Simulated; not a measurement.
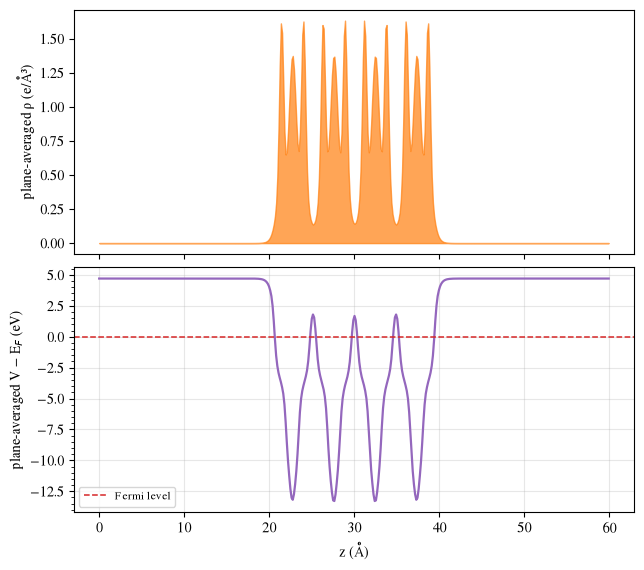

*PtSe$_{2}$ (slab). Plane average of the electrostatic potential (local pseudopotential plus Hartree) felt by an electron and of the valence pseudo-density across the slab.*

Method: DFT PBE+D3(BJ), scalar-relativistic, plane waves, PAW.

Core electrons are frozen (PAW), and the valence fields are smoothed inside the atomic spheres.

Input file:

```
crystal:
  lattice:
    - [3.7540631826, 0.0, 0.0]
    - [-1.8770315913, 3.2511140836, 0.0]
    - [0.0, 0.0, 60.0613416738]
  atoms:
    - { symbol: Se, position: [0.6666666667, 0.3333333333, 0.3565263132] }
    - { symbol: Pt, position: [0.0, 0.0, 0.3783552845] }
    - { symbol: Se, position: [0.3333333333, 0.6666666667, 0.3996314894] }
    - { symbol: Se, position: [0.6666666667, 0.3333333333, 0.4380673627] }
    - { symbol: Pt, position: [0.0, 0.0, 0.4595325958] }
    - { symbol: Se, position: [0.3333333333, 0.6666666667, 0.480999207] }
    - { symbol: Se, position: [0.6666666667, 0.3333333333, 0.519000793] }
    - { symbol: Pt, position: [0.0, 0.0, 0.5404674042] }
    - { symbol: Se, position: [0.3333333333, 0.6666666667, 0.5619326373] }
    - { symbol: Se, position: [0.6666666667, 0.3333333333, 0.6003685106] }
    - { symbol: Pt, position: [0.0, 0.0, 0.6216447155] }
    - { symbol: Se, position: [0.3333333333, 0.6666666667, 0.6434736868] }
  periodic: [true, true, false]
basis:
  ecutwfc: 420
kpoints:
  mp_grid: { grid: [12, 12, 1] }
hamiltonian:
  xc: pbe
  dispersion: d3bj
scf:
  occupations: { method: gaussian, width: 0.1 }
output:
  forces: true
  stress: true
  eigenvalues: true
  write_density: true
  write_potential: true
  elf: true
  volumetric_format: npy
relax:
  adjacent_minimum: "off"
  f_tol: 0.0015
  max_steps: 50
  cell: { stress_2d_tol: 0.005 }
```

Launched as:

```sh
dft run input.yaml --threads 8 --pin off --max-ram 22528MiB --backend cpu --events-out ev --progress --plain --runs-dir out
```

The fields are those of the relaxed geometry.

### Read off the work function of this surface.

The potential is flat in the vacuum, 4.71 eV above the Fermi level; this is the work function, the same on both faces.

### How thick is the slab, and how wide the vacuum?

The outermost nuclei are 17.2 Å apart, in 12 atomic planes; the rest of the cell's height, 42.8 Å, is vacuum.

The PBE+D3(BJ) cell relaxation behind this (12 atoms in its input) took 50 s on 8 threads of Intel Xeon Platinum 8488C (Sapphire Rapids), with a peak memory of 4 GiB. The host was shared, so the time is rough. The program was a development build.
